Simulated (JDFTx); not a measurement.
# A series of single points on InP

System: InP (F-43m, 2 atoms in the cell).
Method: Kohn-Sham DFT of a periodic cell, PBE, PseudoDojo-SR-PBE-0.5-standard, no spin polarisation (JDFTx 1.7.0 (patched build)).

The 7 runs differ only in the geometry, by an even scaling of the cell at fixed fractional positions. The structure derives from an entry of the Crystallography Open Database.

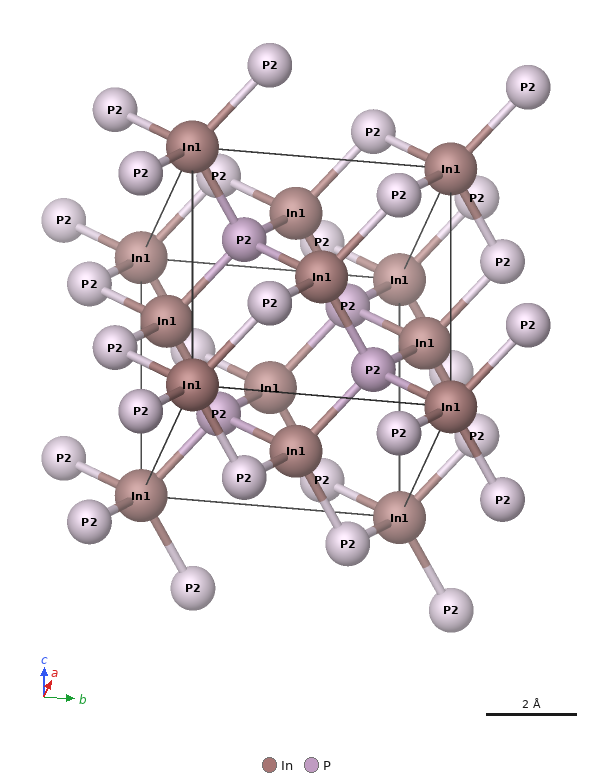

Figure 1. The structure of run 4 (ball-and-stick view of the cell 4 times as large as that of the calculation, set on its symmetry axes, seen at an oblique angle; neighbours outside the cell are drawn fainter; atoms are numbered from 1 in the order of the input).

### Input of run 4
```
lattice \
    0.0000000000     5.5378424082     5.5378424082 \
    5.5378424082     0.0000000000     5.5378424082 \
    5.5378424082     5.5378424082     0.0000000000
coords-type Lattice
ion In     0.0000000000     0.0000000000     0.0000000000 1
ion P      0.7500000000     0.7500000000     0.7500000000 1

ion-species pseudo/In.upf
ion-species pseudo/P.upf
elec-cutoff 35
elec-ex-corr gga-PBE
kpoint-folding 8 8 8
elec-smearing Fermi 0.0018374661
elec-n-bands 15
electronic-SCF nIterations 100 energyDiffThreshold 1e-08
electronic-minimize nIterations 30 energyDiffThreshold 1e-7
forces-output-coords Cartesian

dump-name run.$VAR
dump End Ecomponents EigStats BandEigs Kpoints Forces Stress ElecDensity Dtot KEdensity
```

Command:
```bash
jdftx -c 1 -i InP.in -o InP.out
```

Lattice vectors (Å) and fractional positions of run 4:
```
   0.000000    2.930500    2.930500
   2.930500    0.000000    2.930500
   2.930500    2.930500    0.000000
In  0.000000  0.000000  0.000000
P   0.750000  0.750000  0.750000
```

Run 6 differs from it as follows:
```diff
-    0.0000000000     5.5378424082     5.5378424082 \
-    5.5378424082     0.0000000000     5.5378424082 \
-    5.5378424082     5.5378424082     0.0000000000
+    0.0000000000     5.6107171128     5.6107171128 \
+    5.6107171128     0.0000000000     5.6107171128 \
+    5.6107171128     5.6107171128     0.0000000000
```

### Results, with one run withheld

| run | volume per atom (Å³) | free energy per atom, from the lowest run given (meV) | pressure (GPa) | gap on the mesh (eV) |
| --- | --- | --- | --- | --- |
| 1 | 23.657 | 68.87 | 8.71 | 1.05 |
| 2 | 24.160 | 44.62 | 6.75 | 0.93 |
| 3 | 24.663 | 26.21 | 4.98 | 0.82 |
| 4 | 25.167 | 13.06 | 3.40 | 0.71 |
| 5 | 25.670 | 4.62 | 1.98 | 0.60 |
| 6 | 26.173 | ? | ? | ? |
| 7 | 26.677 | 0.00 | −0.44 | 0.39 |

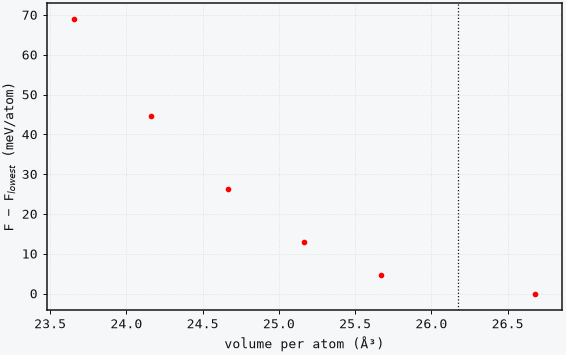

Figure 2. Free energy per atom of the runs given; the dotted line marks run 6.

What should run 6 give?

A cubic polynomial in V^(−2/3) (the Birch–Murnaghan form), fitted to the 6 runs given, misses them by at most 0.01 meV per atom. With x = V^(−2/3) − 0.11707 Å⁻², it reads F = 17.733 + 8030 x + 9.0743e+05 x² + 2.6108e+06 x³ (meV per atom). At run 6 it gives 0.42 meV per atom, and the run itself gives 0.41. The slope of the fit gives a pressure −dF/dV of 0.71 GPa there, and the run prints 0.71 GPa. The fit has its minimum at 26.481 Å³ per atom, where V d²F/dV² gives 59.4 GPa: the bulk modulus at this level, since symmetry fixes the shape and the positions. The gap on the mesh goes, without turning, from 1.05 eV in run 1 to 0.39 eV in run 7; run 6 has 0.50 eV. These are gaps of this functional on this mesh, which can miss the band edges; they aren't the measured gap.

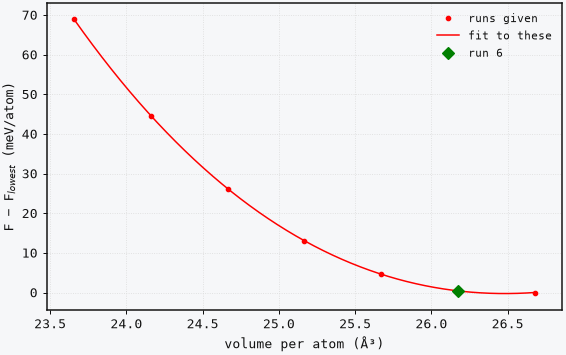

Figure 3. The fit and the withheld run.

### Some lines of the output (run 6)
```
[...]
unit cell volume = 353.252
     Etot =      -63.2910388641611803
        F =      -63.2910400633182348
	HOMO-LUMO gap: +0.018223
	Optical gap  : +0.018223 at state 0 ( [ +0.000000 +0.000000 +0.000000 ] spin 0 )
```

Notes: Points of doubt noted for this run: empty levels loose.

Cost: 7 timed runs behind this (PBE equation of state; inputs of 2 atoms) needed 83 to 90 s of wall time each (median 86 s), on one thread of Arm Neoverse V2. The hosts were shared with other jobs, which can slow a run.
